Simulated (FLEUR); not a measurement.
**RuSi: 7 runs along one coordinate**

System: RuSi (Pm-3m, 2 atoms in the cell).
Method: Kohn-Sham DFT of a periodic cell, PBEsol, all-electron, no spin polarisation (FLEUR MaX-R8.1 (later development tree)).

The 7 runs differ only in the geometry, by an even scaling of the cell at fixed fractional positions. The structure derives from a Materials Project entry.

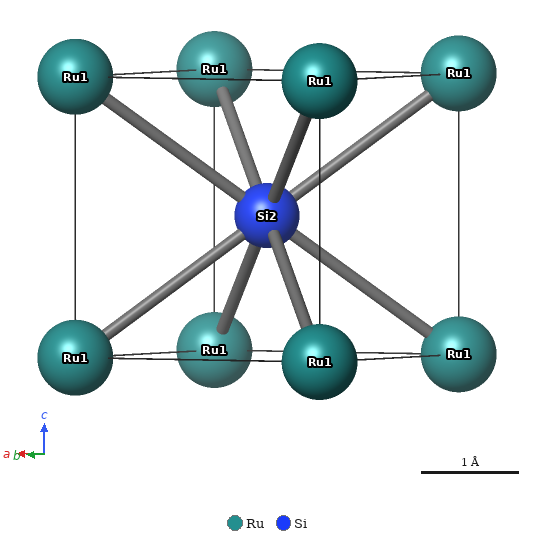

Figure 1. The structure of run 4 (ball-and-stick view of the cell of the calculation, seen at an oblique angle; atoms are numbered from 1 in the order of the input). An atom can appear more than once, as a periodic image.

**Input of run 4**
```
<?xml version="1.0" encoding="UTF-8" standalone="no"?>
<fleurInput fleurInputVersion="0.39">
   <comment>
      SiRu                                                                                                
   </comment>
   <calculationSetup>
      <cutoffs Kmax="5.33" Gmax="16.5" GmaxXC="16.5" numbands="0"/>
      <scfLoop itmax="60" minDistance="0.00001" maxIterBroyd="15" imix="Anderson" alpha="0.05" precondParam="0.0" spinf="2.0" sdNocoIR="T"/>
      <coreElectrons ctail="T" frcor="F" kcrel="0" coretail_lmax="0"/>
      <xcFunctional name="PBEs" relativisticCorrections="F"/>
      <magnetism jspins="1"/>
      <soc l_soc="F" theta="0.0" phi="0.0" spav="F"/>
      <expertModes spex="0" secvar="F"/>
      <geometryOptimization l_f="T" forcealpha="1.0" forcemix="BFGS" epsdisp="0.0005" epsforce="0.0002"/>
      <ldaU l_linMix="F" mixParam="0.05" spinf="1.0"/>
   </calculationSetup>
   <cell>
      <bzIntegration valenceElectrons="28.0" mode="hist" fermiSmearingEnergy="0.00183747">
         <kPointListSelection listName="default-1"/>
         <!-- k-points included here -->
         <xi:include xmlns:xi="http://www.w3.org/2001/XInclude" href="kpts.xml"> </xi:include>
      </bzIntegration>
      <!-- symmetry operations included here -->
      <xi:include xmlns:xi="http://www.w3.org/2001/XInclude" href="sym.xml"> </xi:include>
      <bulkLattice scale="1.0">
         <bravaisMatrix>
            <row-1>    5.5106758376538787     0.0000000000000000     0.0000000000000000</row-1>
            <row-2>    0.0000000000000000     5.5106758376538787     0.0000000000000000</row-2>
            <row-3>    0.0000000000000000     0.0000000000000000     5.5106758376538787</row-3>
         </bravaisMatrix>
      </bulkLattice>
   </cell>
   <atomSpecies>
      <species name="Ruthenium (Ru)" element="Ru" atomicNumber="44">
         <mtSphere radius="2.45" gridPoints="837" logIncrement="0.015"/>
         <atomicCutoffs lmax="10" lnonsphr="10"/>
         <electronConfig flipSpins="F">
            <coreConfig>(1s1/2) (2s1/2) (2p1/2) (2p3/2) (3s1/2) (3p1/2) (3p3/2) (3d3/2) (3d5/2)</coreConfig>
            <valenceConfig>(4s1/2) (4p1/2) (4p3/2) (5s1/2) (4d3/2) (4d5/2)</valenceConfig>
            <stateOccupation state="(5s1/2)" spinUp="0.500000" spinDown="0.500000"/>
            <stateOccupation state="(4d3/2)" spinUp="1.400000" spinDown="1.400000"/>
            <stateOccupation state="(4d5/2)" spinUp="2.100000" spinDown="2.100000"/>
         </electronConfig>
         <energyParameters s="5" p="5" d="4" f="4"/>
         <lo type="SCLO" l="0" n="4" eDeriv="0"/>
         <lo type="SCLO" l="1" n="4" eDeriv="0"/>
         <lo type="SCLO" l="1" n="4" eDeriv="1"/>
         <lo type="SCLO" l="2" n="4" eDeriv="2"/>
         <lo type="SCLO" l="3" n="4" eDeriv="2"/>
      </species>
      <species name="Silicon (Si)" element="Si" atomicNumber="14">
         <mtSphere radius="1.84" gridPoints="625" logIncrement="0.018"/>
         <atomicCutoffs lmax="8" lnonsphr="8"/>
         <electronConfig flipSpins="F">
            <coreConfig>(1s1/2)</coreConfig>
            <valenceConfig>(2s1/2) (2p1/2) (2p3/2) (3s1/2) (3p1/2) (3p3/2)</valenceConfig>
            <stateOccupation state="(3p1/2)" spinUp="0.333333" spinDown="0.333333"/>
            <stateOccupation state="(3p3/2)" spinUp="0.666667" spinDown="0.666667"/>
         </electronConfig>
         <energyParameters s="3" p="3" d="3" f="4"/>
         <lo type="SCLO" l="0" n="2" eDeriv="0"/>
         <lo type="SCLO" l="1" n="2" eDeriv="0"/>
         <lo type="SCLO" l="2" n="3" eDeriv="2"/>
         <lo type="SCLO" l="3" n="4" eDeriv="2"/>
      </species>
   </atomSpecies>
   <atomGroups>
      <atomGroup species="Ruthenium (Ru)">
         <relPos label="                   1">.0000000000 .0000000000 .0000000000</relPos>
         <force calculate="T" relaxXYZ="TTT"/>
      </atomGroup>
      <atomGroup species="Silicon (Si)">
         <relPos label="                   2">1.000/2.000 1.000/2.000 1.000/2.000</relPos>
         <force calculate="T" relaxXYZ="TTT"/>
      </atomGroup>
   </atomGroups>
   <output dos="F" band="F" slice="F">
      <checks vchk="F" cdinf="F"/>
      <bandDOS minEnergy="-.5*Htr" maxEnergy="0.5*Htr" sigma="0.015" storeEVData="T"/>
      <vacuumDOS vacdos="F" integ="F" star="F" nstars="0" locx1="0.0" locy1="0.0" locx2="0.0" locy2="0.0" nstm="0" tworkf="0.0"/>
      <unfoldingBand unfoldBand="F" supercellX="1" supercellY="1" supercellZ="1"/>
      <plotting iplot="0" polar="F">
         <plot TwoD="T" vec1="  1.0  0.0  0.0" vec2="  0.0  1.0  0.0" vec3="  0.0  0.0  1.0" zero="  0.0  0.0  0.0" file="plot"/>
      </plotting>
      <chargeDensitySlicing numkpt="0" minEigenval="0.0" maxEigenval="0.0" nnne="0" pallst="F"/>
      <specialOutput eonly="F"/>
      <moessbauerParams electricFieldGradient="T" isomerShift="T" coreHyperfine="T" valenceHyperfine="T"/>
      <magneticCircularDichroism mcd="F" energyLo="-10.0" energyUp="0.0"/>
   </output>
  <!-- We include the file relax.xml here to enable relaxations (see documentation) -->
  <xi:include xmlns:xi="http://www.w3.org/2001/XInclude" href="relax.xml"> <xi:fallback/> </xi:include>
</fleurInput>
```

Command:
```bash
inpgen -f crystal.txt -profile fastHighL; fleur_MPI
```

Lattice vectors (Å) and fractional positions of run 4:
```
   2.916124    0.000000    0.000000
   0.000000    2.916124    0.000000
   0.000000    0.000000    2.916124
Ru  0.000000  0.000000  0.000000
Si  0.500000  0.500000  0.500000
```

Run 3 has the same physical settings and fractional positions; its lattice vectors (Å) are:
```
   2.896552    0.000000    0.000000
   0.000000    2.896552    0.000000
   0.000000    0.000000    2.896552
```

**Results, with one run withheld**

```tsv
run	volume per atom (Å³)	free energy per atom, from the lowest run given (meV)
1	11.655	35.91
2	11.903	13.84
3	12.151	?
4	12.399	0.00
5	12.647	6.25
6	12.895	20.09
7	13.143	40.70
```

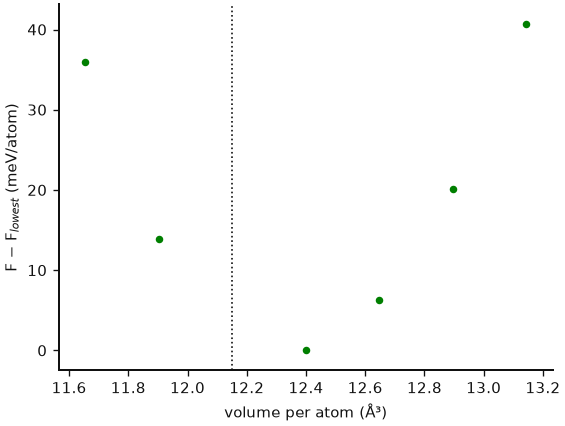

Figure 2. Free energy per atom of the runs given; the dotted line marks run 3.

Fit the runs given and predict run 3.

A cubic polynomial in V^(−2/3) (the Birch–Murnaghan form), fitted to the 6 runs given, misses them by at most 0.02 meV per atom. With x = V^(−2/3) − 0.18644 Å⁻², it reads F = 0.25124 − 1187.2 x + 6.8605e+05 x² + 6.49e+05 x³ (meV per atom). At run 3 it gives 2.22 meV per atom, and the run itself gives 2.21. The fit has its minimum at 12.336 Å³ per atom, where V d²F/dV² gives 279 GPa: the bulk modulus at this level, since symmetry fixes the shape and the positions.

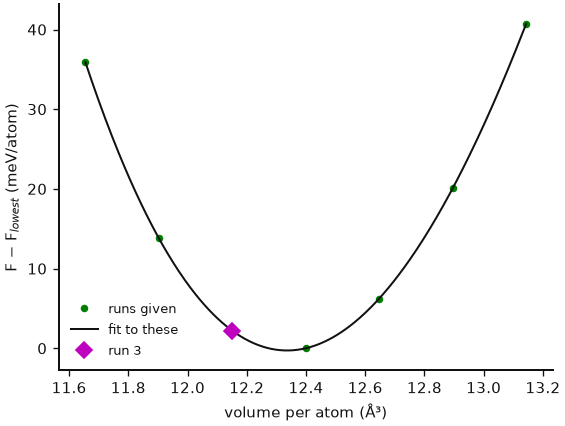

Figure 3. The fit and the withheld run.

**Output (run 3)**
```
Welcome to FLEUR        (www.flapw.de)
      MaX-Release 8.1          (www.max-centre.eu)

 ========== k-point set info ==========
 Selected k-point list: default-1
 k-point list type: mesh
 9 x 9 x 9
 Number of k points: 35

 ------------Calculation Setup---------------------------
 Number of MPI-tasks      :            1
 Number of PE/node        :            1
 Number of OMP-threads    :            1
 Most efficient MPI parallelization for:
           1           5           7          35
 Additional eigenvalue parallelization possible
 Number of basis functions:          507
 Approximate size of matrices (H+S) per k-point:         0.004 GB
 --------------------------------------------------------

 Iteration:     1   Distance:      17.33052862 me/bohr^3

 Iteration:     2   Distance:      14.60999384 me/bohr^3

 Iteration:     3   Distance:       6.55956209 me/bohr^3

 Iteration:     4   Distance:       3.39596171 me/bohr^3

 Iteration:     5   Distance:       1.61107434 me/bohr^3

 Iteration:     6   Distance:       0.61386928 me/bohr^3

 Iteration:     7   Distance:       0.19632211 me/bohr^3

 Iteration:     8   Distance:       0.04867235 me/bohr^3

 Iteration:     9   Distance:       0.02821286 me/bohr^3

 Iteration:    10   Distance:       0.00413656 me/bohr^3

 Iteration:    11   Distance:       0.00413664 me/bohr^3

 Iteration:    12   Distance:       0.00036118 me/bohr^3

 Iteration:    13   Distance:       0.00011776 me/bohr^3

 Iteration:    14   Distance:       0.00003128 me/bohr^3

 Iteration:    15   Distance:       0.00000212 me/bohr^3

 ********************************************************************
 Run finished successfully
 Stop message:
   all done
 ********************************************************************
```

Wall time of the runs with 2 atoms in the input: PBEsol equation of state (6 runs), 54 to 81 s each; PBEsol single point, 1.7 min. They ran on one thread of AMD EPYC 7R43 (Zen 3). The times give a sense of scale, and aren't a controlled comparison. The hosts were shared, so the times are rough.
